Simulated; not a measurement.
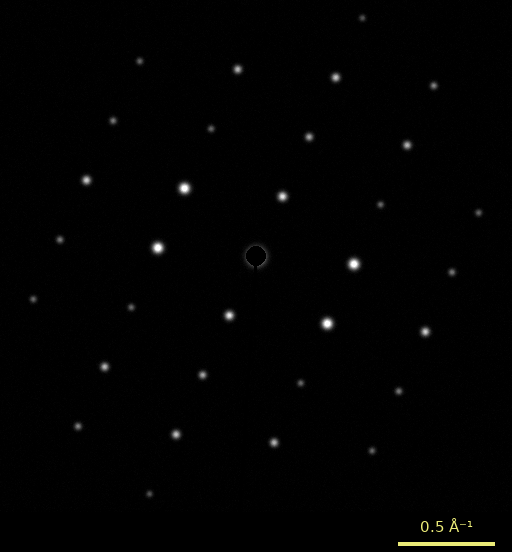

The pattern is a kinematic simulation for 120 kV electrons (no multiple scattering; isotropic B = 1 Å²).

It belongs to CoS, space group P6_3/mmc (No. 194), a = 3.367 Å, c = 5.160 Å (hexagonal axes). Structure: the input geometry of an electronic-structure calculation (not necessarily at equilibrium).

Question: Measure the pattern against the scale bar and name the zone.

Answer: The spots form a centred rectangular net whose two shortest vectors correspond to d = 2.92 Å and 1.93 Å, 70.7° apart. They index as 0 1 0 and 1 0 -2, so the zone axis is ±[201] (or an equivalent direction of <201>).

Run time: the run behind this (4 atoms in its input) took 12 s (wall time) on 2 threads (processor not recorded). The program was a development build.
